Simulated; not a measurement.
A series of calculations on Al

## 1. Relaxation

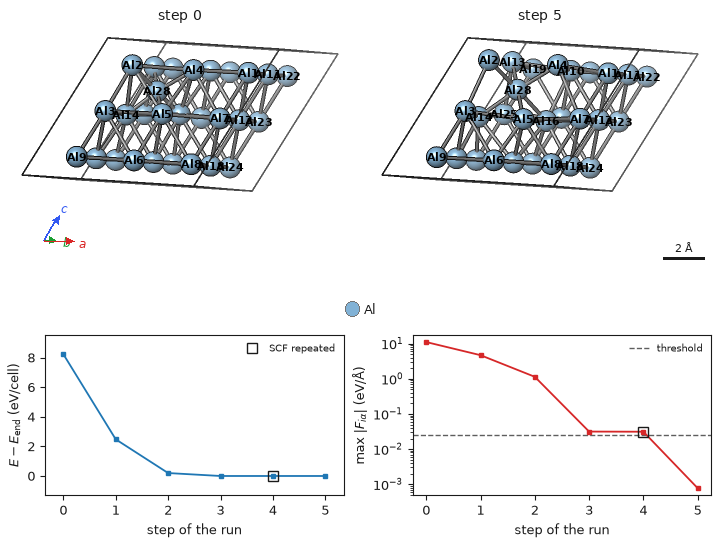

First and last geometry of a relaxation of a defect cell of composition Al, with the history of the run. The picture is a ball-and-stick view of the cell of the calculation, reduced to other axes (origin shifted), seen from a free direction. Lengths and directions refer to the drawn axes.

Case: Al interstitial, charge +0, atoms relaxed at the host's cell.

Method: DFT PBE, scalar-relativistic, plane waves, PAW.

Input
```yaml
crystal:
  lattice:
    - [-6.062431381, 6.062431381, 0.0]
    - [0.0, 6.062431381, -6.062431381]
    - [-6.062431381, 0.0, -6.062431381]
  atoms:
    - { symbol: Al, position: [0.0, 0.6666666667, 0.6666666667] }
    - { symbol: Al, position: [0.0010926117, 0.3422616068, 0.6667829738] }
    - { symbol: Al, position: [0.0, 0.6666666667, 0.3333333333] }
    - { symbol: Al, position: [-0.0047939605, -0.0072325885, 0.6606139284] }
    - { symbol: Al, position: [-0.0046136768, 0.3367571145, 0.3378962673] }
    - { symbol: Al, position: [0.0, 0.6666666667, 0.0] }
    - { symbol: Al, position: [0.0, 0.0, 0.3333333333] }
    - { symbol: Al, position: [0.0, 0.3333333333, 0.0] }
    - { symbol: Al, position: [0.0, 0.0, 0.0] }
    - { symbol: Al, position: [0.3333333333, 0.6666666667, 0.6666666667] }
    - { symbol: Al, position: [0.3333333333, 0.3333333333, 0.6666666667] }
    - { symbol: Al, position: [0.3333333333, 0.6666666667, 0.3333333333] }
    - { symbol: Al, position: [0.3288204301, -0.0022311818, 0.6664984201] }
    - { symbol: Al, position: [0.3185017329, 0.3422482688, 0.3197424819] }
    - { symbol: Al, position: [0.3333333333, 0.6666666667, 0.0] }
    - { symbol: Al, position: [0.3378817912, 0.0029054112, 0.3456170887] }
    - { symbol: Al, position: [0.3333333333, 0.3333333333, 0.0] }
    - { symbol: Al, position: [0.3333333333, 0.0, 0.0] }
    - { symbol: Al, position: [0.6666666667, 0.6666666667, 0.6666666667] }
    - { symbol: Al, position: [0.6666666667, 0.3333333333, 0.6666666667] }
    - { symbol: Al, position: [0.6666666667, 0.6666666667, 0.3333333333] }
    - { symbol: Al, position: [0.6666666667, 0.0, 0.6666666667] }
    - { symbol: Al, position: [0.6666666667, 0.3333333333, 0.3333333333] }
    - { symbol: Al, position: [0.6666666667, 0.6666666667, 0.0] }
    - { symbol: Al, position: [0.6666666667, 0.0, 0.3333333333] }
    - { symbol: Al, position: [0.6666666667, 0.3333333333, 0.0] }
    - { symbol: Al, position: [0.6666666667, 0.0, 0.0] }
    - { symbol: Al, position: [0.1802315161, 0.165075196, 0.4966244308] }
basis:
  ecutwfc: 420
  xc_grid: 2
kpoints:
  mp_grid: { grid: [4, 4, 4], shift: [0.0, 0.0, 0.0] }
hamiltonian:
  xc: pbe
scf:
  occupations: { method: gaussian, width: 0.1 }
output:
  forces: true
  stress: false
  eigenvalues: true
  write_density: true
  write_potential: true
  elf: true
  volumetric_format: npy
relax:
  adjacent_minimum: "off"
  f_tol: 0.025
  max_steps: 45
```

Command:
```bash
dft run input.yaml --threads 4 --pin off --max-ram 8192MiB --backend cpu --events-out ev --progress --plain --runs-dir out
```

Did the run converge, and what did it change?

It converged. The energy falls by 8.230 eV per cell of the calculation in 4 accepted moves (5 points after the start). The largest force component goes from 11 to 0.00077 eV/Å. 1 step only repeated the SCF at the same geometry. Al16 moves most: 0.47 Å roughly along [2 1 −2]. The lattice vectors keep their values. Near-neighbour distances that change, for instance: Al13–Al16 2.692 → 3.414 Å, Al5–Al14 2.719 → 3.372 Å, Al14–Al16 2.729 → 3.376 Å, Al2–Al13 2.884 → 3.468 Å. Among the angles between lasting bonds that change: Al13–Al28–Al14 100.3° → 91.0°, Al4–Al28–Al14 169.6° → 176.5°, Al5–Al28–Al16 93.3° → 87.5°.

| step | E − E(0), meV/atom | largest force component, eV/Å | note |
| --- | --- | --- | --- |
| 0 | 0.00 | 11.0635 |  |
| 1 | -205.45 | 4.6835 |  |
| 2 | -286.85 | 1.1364 |  |
| 3 | -293.94 | 0.0315 |  |
| 4 | -293.94 | 0.0312 | same geometry, SCF repeated |
| 5 | -293.94 | 0.0008 |  |

## 2. Relaxation

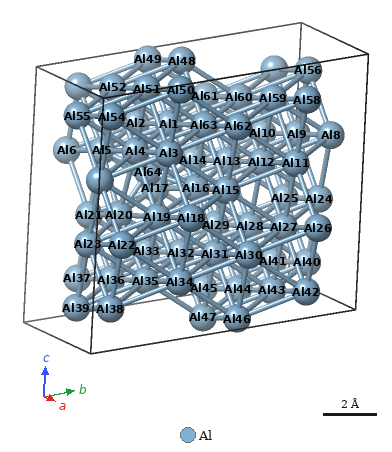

This is the input geometry for a relaxation of a defect cell of composition Al. Style: ball-and-stick. Shown: the cell of the calculation (origin shifted), slightly off an axis.

Case: Al interstitial, charge +0, atoms relaxed at the host's cell.

These are results of DFT PBE, scalar-relativistic, plane waves, PAW, not measurements.

(plane-wave cutoff 420 eV; k-point mesh 3 × 3 × 3; occupations gaussian; smearing width 0.1 eV; no spin polarisation; atoms relaxed in a fixed cell; force threshold 0.025 eV/Å; at most 45 steps)

```xyz
64
Lattice="-6.0624 -8.0832 2.0208 -8.0832 2.0208 -6.0624 2.0208 -6.0624 -8.0832" Properties=species:S:1:pos:R:3 pbc="T T T"
Al  -10.0757  -10.1449  -12.1103
Al   -8.0832   -8.0832  -12.1249
Al   -6.0624   -6.0624  -12.1249
Al  -10.1037  -12.1321  -10.1525
Al   -8.0906  -10.0433  -10.1589
Al   -6.0624   -8.0832  -10.1041
Al   -4.0416   -6.0624  -10.1041
Al   -8.0832  -12.1249   -8.0832
Al   -6.0624  -10.1041   -8.0832
Al   -4.0416   -8.0832   -8.0832
Al   -2.0208   -6.0624   -8.0832
Al   -6.0624  -12.1249   -6.0624
Al   -4.0416  -10.1041   -6.0624
Al   -2.0208   -8.0832   -6.0624
Al    0.0000   -6.0624   -6.0624
Al  -12.2269  -10.0589  -10.1961
Al  -10.0383   -8.1562  -10.0235
Al   -8.0832   -6.0624  -10.1041
Al   -6.0624   -4.0416  -10.1041
Al   -9.9317  -10.1399   -8.0549
Al   -8.0832   -8.0832   -8.0832
Al   -6.0624   -6.0624   -8.0832
Al   -4.0416   -4.0416   -8.0832
Al   -8.0832  -10.1041   -6.0624
Al   -6.0624   -8.0832   -6.0624
Al   -4.0416   -6.0624   -6.0624
Al   -2.0208   -4.0416   -6.0624
Al   -6.0624  -10.1041   -4.0416
Al   -4.0416   -8.0832   -4.0416
Al   -2.0208   -6.0624   -4.0416
Al    0.0000   -4.0416   -4.0416
Al  -12.1249   -8.0832   -8.0832
Al  -10.1041   -6.0624   -8.0832
Al   -8.0832   -4.0416   -8.0832
Al   -6.0624   -2.0208   -8.0832
Al  -10.1041   -8.0832   -6.0624
Al   -8.0832   -6.0624   -6.0624
Al   -6.0624   -4.0416   -6.0624
Al   -4.0416   -2.0208   -6.0624
Al   -8.0832   -8.0832   -4.0416
Al   -6.0624   -6.0624   -4.0416
Al   -4.0416   -4.0416   -4.0416
Al   -2.0208   -2.0208   -4.0416
Al   -6.0624   -8.0832   -2.0208
Al   -4.0416   -6.0624   -2.0208
Al   -2.0208   -4.0416   -2.0208
Al    0.0000   -2.0208   -2.0208
Al  -12.1249   -6.0624   -6.0624
Al  -10.1041   -4.0416   -6.0624
Al   -8.0832   -2.0208   -6.0624
Al   -6.0624    0.0000   -6.0624
Al  -10.1041   -6.0624   -4.0416
Al   -8.0832   -4.0416   -4.0416
Al   -6.0624   -2.0208   -4.0416
Al   -4.0416    0.0000   -4.0416
Al   -8.0832   -6.0624   -2.0208
Al   -6.0624   -4.0416   -2.0208
Al   -4.0416   -2.0208   -2.0208
Al   -2.0208    0.0000   -2.0208
Al   -6.0624   -6.0624    0.0000
Al   -4.0416   -4.0416    0.0000
Al   -2.0208   -2.0208    0.0000
Al    0.0000    0.0000    0.0000
Al  -10.1658  -10.0315  -10.0739
```

Question: Where does the relaxation end?

Answer: Al16 moves most: 1.07 Å along [3 3 −2]. The cell doesn't change. Near-neighbour distances that change, for instance: Al16–Al17 2.905 → 4.152 Å, Al1–Al16 2.881 → 4.068 Å, Al16–Al27 3.941 → 2.794 Å, Al4–Al16 2.968 → 4.032 Å. Among the angles between lasting bonds that change: Al4–Al64–Al17 174.4° → 135.0°, Al1–Al64–Al20 168.9° → 135.0°, Al1–Al64–Al16 89.1° → 111.3°. After 8 geometry steps the energy has fallen by 8.210 eV per cell of the calculation. The largest force component goes from 12 to 0.0078 eV/Å.

Step by step:

| step | E − E(0), meV/atom | largest force component, eV/Å |
| --- | --- | --- |
| 0 | 0.00 | 11.5746 |
| 1 | -78.33 | 5.0352 |
| 2 | -115.86 | 1.5944 |
| 3 | -124.80 | 0.2957 |
| 4 | -126.13 | 0.1724 |
| 5 | -126.99 | 0.2772 |
| 6 | -128.15 | 0.0681 |
| 7 | -128.23 | 0.0424 |
| 8 | -128.28 | 0.0078 |

After the run, drawn alike:

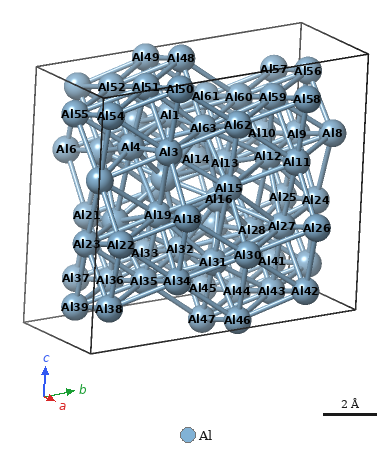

## 3. Defect

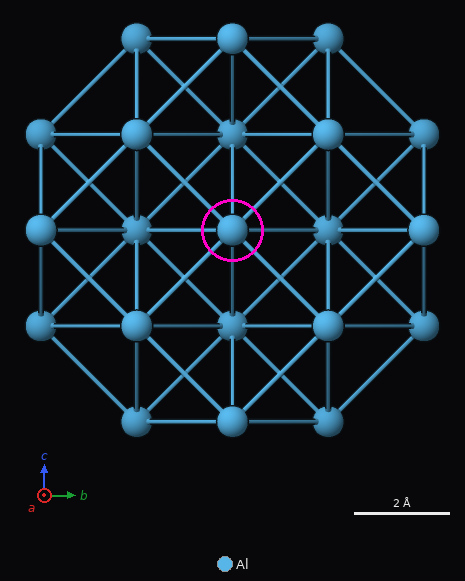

Perfect Al. Style: ball-and-stick. Shown: the atoms within 5.4 Å of one point, in a slice 5.0 Å thick across the line of sight, along the a axis.

All numbers below come from DFT PBE, scalar-relativistic, plane waves, PAW. (plane-wave cutoff 420 eV; k-point mesh 4 × 4 × 4; occupations gaussian; smearing width 0.1 eV; no spin polarisation) The cell is small and the k-mesh coarse, so the numbers are rough. The axes drawn are those of the host's conventional cell.

An extra aluminium atom is put between the host's atoms (an interstitial) at the ringed place, in charge state 0. The supercell has 27 sites, and the atoms are relaxed at the host's cell.

Q: How do the neighbours respond?

A: The Al atom starts at a place that has, in the undisturbed host, about 6 Al at 2.02 Å around it and ends with 6 Al at 2.40 to 2.42 Å. Of the host's atoms, an aluminium atom moves furthest from its site, by 0.43 Å. The Al atom itself moves about 0.11 Å from where it was put, the exact value depending on how a shift of the host is counted.

The relaxed defect, seen from the same direction:

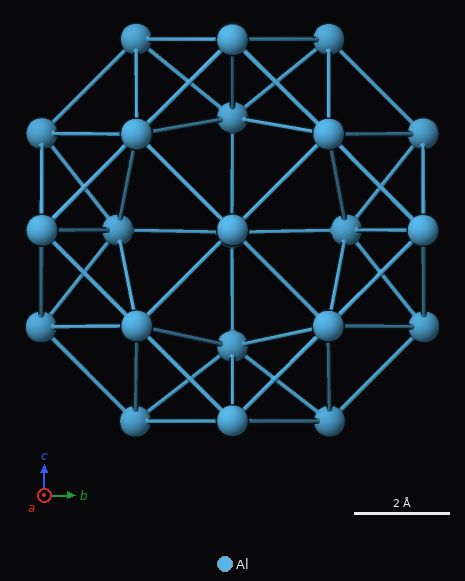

Wall time of the runs, where recorded: PBE single point (27 atoms), 7.4 s on 4 threads; PBE relaxation (2 runs, 28 to 64 atoms), 3.9 to 22 min each on 4 to 8 threads. They ran on AMD EPYC 7571 or Arm Neoverse V1. This isn't a like-for-like benchmark. The machines were shared, and the program was a development build.
